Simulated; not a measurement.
## CoSi2: a changed input and its effect

System: CoSi2 (3 atoms in the cell).
Method of run 1: DFT PBEsol, scalar-relativistic, plane waves, PAW, no spin polarisation.

The structure derives from an entry of the Crystallography Open Database. Text and figures count atoms from 1; the logs count them from 0 in places.

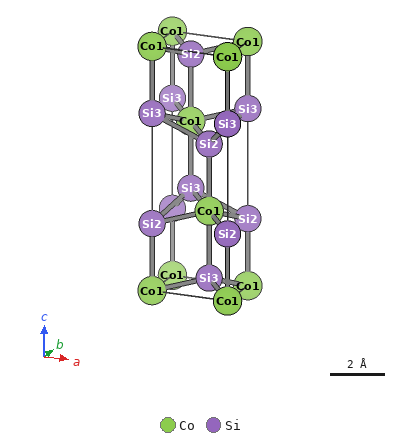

**Figure 1.** The structure (ball-and-stick view of the cell 3 times as large as that of the calculation, set on its symmetry axes, seen at an oblique angle; atoms are numbered from 1 in the order of the input). Near neighbours in the crystal (not all of them lie inside the picture): Co has 8 Si at 2.24 to 2.53 Å; Si has 4 Co at 2.24 to 2.53 Å and 3 Si at 2.42 Å.

### The input, run 1
```yaml
crystal:
  lattice:
    - [0.0, 2.6562539604, 2.6562539604]
    - [2.6562539604, 0.0, 2.6562539604]
    - [2.6562539604, 2.6562539604, 0.0]
  atoms:
    - { symbol: Co, position: [0.0, 0.0, 0.0] }
    - { symbol: Si, position: [0.2744524455, 0.2744524455, 0.2744524455] }
    - { symbol: Si, position: [0.7255475545, 0.7255475545, 0.7255475545] }
basis:
  ecutwfc: 420
kpoints:
  mp_grid: { grid: [16, 16, 16] }
hamiltonian:
  xc: pbesol
scf:
  occupations: { method: gaussian, width: 0.15 }
output:
  forces: true
  stress: true
  eigenvalues: true
  write_density: true
  write_potential: true
  elf: true
  volumetric_format: npy
```

Launched with:
```bash
dft run input.yaml --threads 2 --pin off --max-ram 5120MiB --backend cpu --events-out ev --progress --plain --runs-dir out
```

Hardware: 2 threads of Intel Xeon (Granite Rapids), 192 GiB of memory available, shared host.

### Output, shortened to warnings, some set-up lines, iterations and results (run 1)
```
Basis set: ecut = 420 eV, 725 PW (Γ), exchange–correlation on 54×54×54 points (8 copies of the dense FFT grid, shifted against one another)
Symmetry: 12 space group operations
k-points: 417 of 4096
Initial density: superposition of atomic densities (neutral atoms: chi_scale 0, normalization atom), corrected by the library's trained network
[...]
SCF iter   1: F=—  HF=-6337.214277 eV  |F-HF|=—  |Δ(HF+E_count)|=         —  Δρ=1.72e-2  dr2=6.88e-2  ethr=1.77e-3  ⟨swp⟩=5.0  Hψ=36873  notcnv=0
SCF iter   2: F=—  HF=-6337.206531 eV  |F-HF|=—  |Δ(HF+E_count)|=   7.75e-3  Δρ=5.57e-3  dr2=9.09e-3  ethr=2.75e-4  ⟨swp⟩=1.4  Hψ=10599  notcnv=0  defer=1
SCF iter   3: F=—  HF=-6337.205456 eV  |F-HF|=—  |Δ(HF+E_count)|=   1.07e-3  Δρ=1.08e-3  dr2=6.42e-4  ethr=3.64e-5  ⟨swp⟩=1.1  Hψ=7078  notcnv=0  defer=1
SCF iter   4: F=—  HF=-6337.205422 eV  |F-HF|=—  |Δ(HF+E_count)|=   3.40e-5  Δρ=3.89e-4  dr2=8.05e-5  ethr=2.57e-6  ⟨swp⟩=2.5  Hψ=9931  notcnv=0  defer=1
SCF iter   5: F=—  HF=-6337.205425 eV  |F-HF|=—  |Δ(HF+E_count)|=   2.72e-6  Δρ=7.68e-5  dr2=2.06e-6  ethr=3.22e-7  ⟨swp⟩=2.3  Hψ=9293  notcnv=0  defer=1
SCF iter   6: F=—  HF=-6337.205426 eV  |F-HF|=—  |Δ(HF+E_count)|=   1.18e-6  Δρ=9.31e-5  dr2=2.13e-6  ethr=8.25e-9  ⟨swp⟩=2.0  Hψ=12183  notcnv=0  defer=1
SCF iter   7: F=-6337.205426 eV  HF=-6337.205426 eV  |F-HF|=1.94e-8  |Δ(HF+E_count)|=   1.42e-7  Δρ=1.79e-5  dr2=5.09e-8  ethr=4.00e-10  ⟨swp⟩=7.8  Hψ=46598  notcnv=0
SCF 1 converged in 7 iterations: F = -6337.205426 eV  dr2 = 5.09e-8
SCF converged after 7 iterations
Free energy (F): -6337.205426 eV
Harris-Foulkes:  -6337.205426 eV  (|F-HF|=1.94e-8)
Internal energy: -6337.194225 eV  (E = F + TS)
E sigma→0 (E₀):  -6337.199826 eV
Entropy (-TS):   -0.011200 eV (-3.733 meV/atom)
Fermi energy:    13.308277 eV
--- Per-component energies (eV) ---
  E_band       = -278.145772
  E_kinetic    = 551.495550
  E_local      = -4083.042530  (includes V_loc(G=0)·N_el)
  E_nonlocal   = 505.535308
  E_hartree    = 1775.692022
  E_xc         = -273.332994
  E_vxc        = -306.501232  (∫ρ·V_xc dr)
  E_paw        = -2482.739729  (= ΣΔE_a)
  E_vpaw       = -497.002603  (= ΣTr[D̂ρ^β])
  E_aug_tail   = 0.000044  (compensation charges beyond the density's cutoff)
  E_ewald      = -2331.053437
  E_core_change = 0.251541  (= ΣΔE_core)
  E_smearing   = -0.011200  (= −TS)
  E_closure    = 0.000000  (closes the sum)
  Σ components = -6337.205426   (vs F -6337.205426, Δ=0.00e0)
--- Forces (eV/Å), atoms counted from 1 ---
  atom   1  Co     0.00000000     0.00000000    -0.00000000
  atom   2  Si    -1.22577582    -1.22577582    -1.22577582
  atom   3  Si     1.22577582     1.22577582     1.22577582
  max |Σ_I F_I| component: 2.22e-16 eV/Å
--- Stress (GPa, compression-positive) ---
        7.198397      -8.685976      -8.685976
       -8.685976       7.198397      -8.685976
       -8.685976      -8.685976       7.198397
  P = ⅓ Tr σ = 7.1984 GPa (71.984 kbar)
```

The input of run 2 differs as follows (lines with − go, lines with + come):
```diff
-    - { symbol: Si, position: [0.2744524455, 0.2744524455, 0.2744524455] }
-    - { symbol: Si, position: [0.7255475545, 0.7255475545, 0.7255475545] }
+    - { symbol: Si, position: [0.2336983696, 0.2336983696, 0.2336983696] }
+    - { symbol: Si, position: [0.7663016304, 0.7663016304, 0.7663016304] }
```

Predict how the results change.

With the same functional and potentials, run 2 lies 74.3 meV per atom lower. The pressure goes from 7.20 to 4.17 GPa. The number of SCF iterations is the same.

### Output, shortened to warnings, some set-up lines, iterations and results (run 2)
```
Basis set: ecut = 420 eV, 725 PW (Γ), exchange–correlation on 54×54×54 points (8 copies of the dense FFT grid, shifted against one another)
Symmetry: 12 space group operations
k-points: 417 of 4096
Initial density: superposition of atomic densities (neutral atoms: chi_scale 0, normalization atom), corrected by the library's trained network
[...]
SCF iter   1: F=—  HF=-6337.435678 eV  |F-HF|=—  |Δ(HF+E_count)|=         —  Δρ=1.64e-2  dr2=6.66e-2  ethr=1.77e-3  ⟨swp⟩=5.0  Hψ=36714  notcnv=0
SCF iter   2: F=—  HF=-6337.429091 eV  |F-HF|=—  |Δ(HF+E_count)|=   6.59e-3  Δρ=5.30e-3  dr2=9.29e-3  ethr=2.66e-4  ⟨swp⟩=1.4  Hψ=10609  notcnv=0  defer=2
SCF iter   3: F=—  HF=-6337.428267 eV  |F-HF|=—  |Δ(HF+E_count)|=   8.23e-4  Δρ=1.08e-3  dr2=7.78e-4  ethr=3.72e-5  ⟨swp⟩=1.1  Hψ=7038  notcnv=0  defer=2
SCF iter   4: F=—  HF=-6337.428269 eV  |F-HF|=—  |Δ(HF+E_count)|=   1.96e-6  Δρ=4.01e-4  dr2=8.64e-5  ethr=3.11e-6  ⟨swp⟩=2.8  Hψ=10822  notcnv=0  defer=2
SCF iter   5: F=—  HF=-6337.428275 eV  |F-HF|=—  |Δ(HF+E_count)|=   5.56e-6  Δρ=6.93e-5  dr2=1.98e-6  ethr=3.46e-7  ⟨swp⟩=2.2  Hψ=9006  notcnv=0  defer=2
SCF iter   6: F=—  HF=-6337.428276 eV  |F-HF|=—  |Δ(HF+E_count)|=   1.38e-6  Δρ=8.61e-5  dr2=1.61e-6  ethr=7.92e-9  ⟨swp⟩=2.0  Hψ=12192  notcnv=0  defer=2
SCF iter   7: F=-6337.428276 eV  HF=-6337.428276 eV  |F-HF|=6.28e-8  |Δ(HF+E_count)|=   1.09e-7  Δρ=2.02e-5  dr2=9.52e-8  ethr=4.00e-10  ⟨swp⟩=7.8  Hψ=46315  notcnv=0
SCF 1 converged in 7 iterations: F = -6337.428276 eV  dr2 = 9.52e-8
SCF converged after 7 iterations
Free energy (F): -6337.428276 eV
Harris-Foulkes:  -6337.428276 eV  (|F-HF|=6.28e-8)
Internal energy: -6337.416989 eV  (E = F + TS)
E sigma→0 (E₀):  -6337.422632 eV
Entropy (-TS):   -0.011287 eV (-3.762 meV/atom)
Fermi energy:    13.228134 eV
--- Per-component energies (eV) ---
  E_band       = -277.672358
  E_kinetic    = 550.754632
  E_local      = -4078.303141  (includes V_loc(G=0)·N_el)
  E_nonlocal   = 504.936157
  E_hartree    = 1773.933337
  E_xc         = -273.116369
  E_vxc        = -306.237100  (∫ρ·V_xc dr)
  E_paw        = -2482.501665  (= ΣΔE_a)
  E_vpaw       = -496.664955  (= ΣTr[D̂ρ^β])
  E_aug_tail   = 0.000068  (compensation charges beyond the density's cutoff)
  E_ewald      = -2333.371549
  E_core_change = 0.251541  (= ΣΔE_core)
  E_smearing   = -0.011287  (= −TS)
  E_closure    = -0.000000  (closes the sum)
  Σ components = -6337.428276   (vs F -6337.428276, Δ=0.00e0)
--- Forces (eV/Å), atoms counted from 1 ---
  atom   1  Co    -0.00000000    -0.00000000     0.00000000
  atom   2  Si     1.21947534     1.21947534     1.21947534
  atom   3  Si    -1.21947534    -1.21947534    -1.21947534
  max |Σ_I F_I| component: 2.22e-16 eV/Å
--- Stress (GPa, compression-positive) ---
        4.167832       8.352137       8.352137
        8.352137       4.167832       8.352137
        8.352137       8.352137       4.167832
  P = ⅓ Tr σ = 4.1678 GPa (41.678 kbar)
```

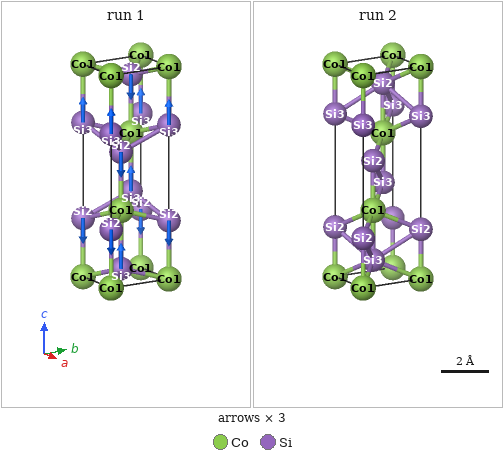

**Figure 2.** The two input geometries at one scale (ball-and-stick view of the cell 3 times as large as that of the calculation, set on its symmetry axes, seen slightly off an axis). The blue arrows on the first give the shifts of the atoms relative to the cell, with their mean removed, magnified 3 times. The largest moves, 0.38 Å, are those of Si2 and Si3. Co stays in place. (The mean shift of all atoms is removed.) The lattice vectors keep their values. Among the contacts that change: Si2–Si3 2.939 → 2.495 Å, Co1–Si2 2.525 → 2.150 Å.

### The two runs side by side

```csv
quantity,run 1,run 2
outcome,converged,converged
free energy per atom (eV),−2112.4018,−2112.4761
"energy per atom, smearing taken to zero (eV)",−2112.3999,−2112.4742
gap on the mesh (eV),0.00,0.00
pressure (GPa),7.20,4.17
largest force (eV/Å),2.123,2.112
SCF iterations,7,7
irreducible k-points,417,417
plane waves at Γ,725,725
wall time (shared host),4.8 s,4.8 s
```

For both runs: The run has no spin polarisation, so a magnetic state may lie lower. For run 1: The cell is under a pressure of 7.2 GPa at this level, so it is not at its volume of zero pressure.
